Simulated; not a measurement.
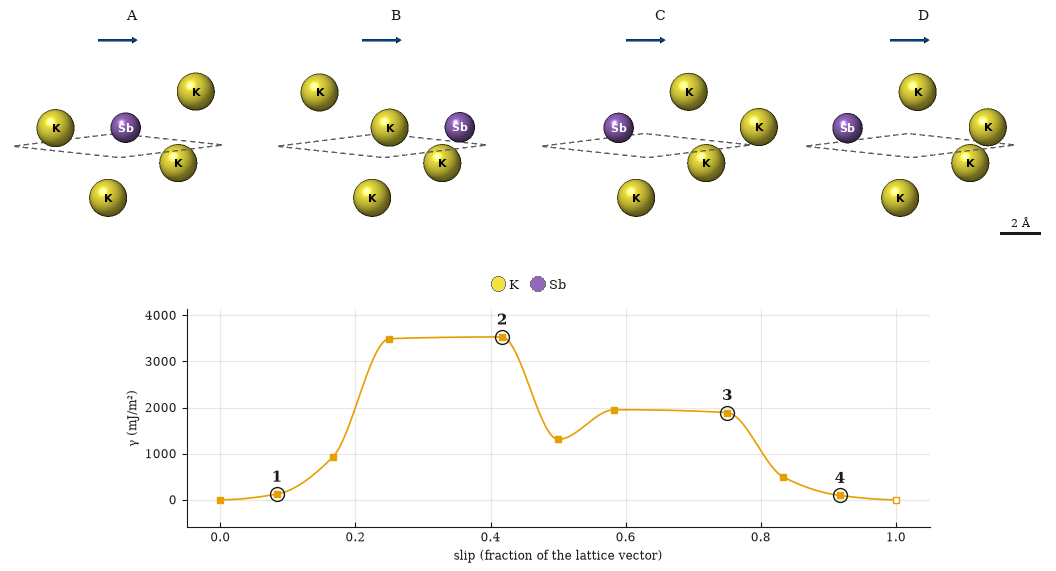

A scan of crystalline K₃Sb (P6_3/mmc): the crystal above a cut along the (0 0 1) plane of the conventional cell (between a plane of K below and one of K/Sb above, 1.84 Å apart) is slid rigidly by fractions of an in-plane lattice vector 10.61 Å long (a generalised stacking fault). One cut stands in each cell, which starts 10.9 Å high; nothing is relaxed, and the dashed outline marks the cut, the arrow on top the direction of slip. The frames are shuffled; the numbered points of the plot belong to them. Hollow markers are points alike by symmetry, not computed again. A spheres-only model of the layers on both sides of the cut, seen from the side, nearly along the cut plane.

All numbers below come from DFT PBE, scalar-relativistic, plane waves, PAW. Settings: plane-wave cutoff 420 eV; k-point mesh 6 × 6 × 3; occupations gaussian; smearing width 0.03 eV; no spin polarisation. Energies (free energies at the smearing named) are counted from the relaxed crystal.

### Match the frames to the points.

Point 1 is frame A (the slip 0.083, 122 mJ/m²); 2 is frame B (the slip 0.417, 3530 mJ/m²); 3 is frame D (the slip 0.75, 1891 mJ/m²); 4 is frame C (the slip 0.917, 95 mJ/m²). The curve starts and ends at zero, since a full lattice vector restores the crystal. Its highest computed point is 3530 mJ/m² at slip 0.417. The points are too sparse to place its extrema closely. Relaxation across the fault would lower the values. The band gap on the mesh, 0.39 eV in the reference, closes at 0.25, 0.417.

Timing: 10 of the runs behind this (PBE single point; inputs of 8 atoms) took 9.1 to 29 s of wall time each (median 24 s), on 2 threads of Arm Neoverse V2. Launch command: `dft run input.yaml --threads 2 --pin off --max-ram 5120MiB --backend cpu --events-out ev --progress --plain --runs-dir out`. The hosts were shared with other jobs. The program was a development build.
